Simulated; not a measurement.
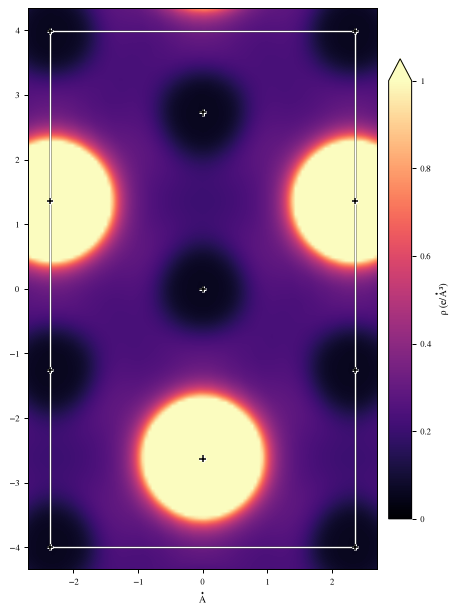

The valence charge density (pseudo) on a plane through atoms (crosses mark nuclei in the plane).

Level of theory: DFT r2SCAN, scalar-relativistic, plane waves, PAW.

Candidates:
A. Al₂Ru, a = 4.71 Å, b = 7.98 Å, c = 8.78 Å, α = 90.00°, β = 90.00°, γ = 90.00°. Space group Fddd; a cell that goes back to a database of computed crystals (as listed there, or changed since), not necessarily the ambient phase; computed without spin polarisation.
B. Ga₂O₃, a = 5.06 Å, b = 5.06 Å, c = 13.62 Å, α = 90.00°, β = 90.00°, γ = 120.00°. Space group R-3c; computed pressure about −9 GPa in this cell.

> Which candidate gave the map?

Candidate A: Al₂Ru on the (001) plane of the conventional cell, which holds Al and Ru. Al–Ru (2.63 Å): the density is about 0.35 e/Å³ at the midpoint. Al–Al (2.67 Å): ρ is about 0.23 e/Å³ halfway.

Wall times: r2SCAN cell relaxation (6 atoms), 37 s; r2SCAN single point (10 atoms), 76 s. They ran on 4 threads of Arm Neoverse V2. Each time covers all that its run computed. The hosts were shared, so the times are rough. The program was a development build.
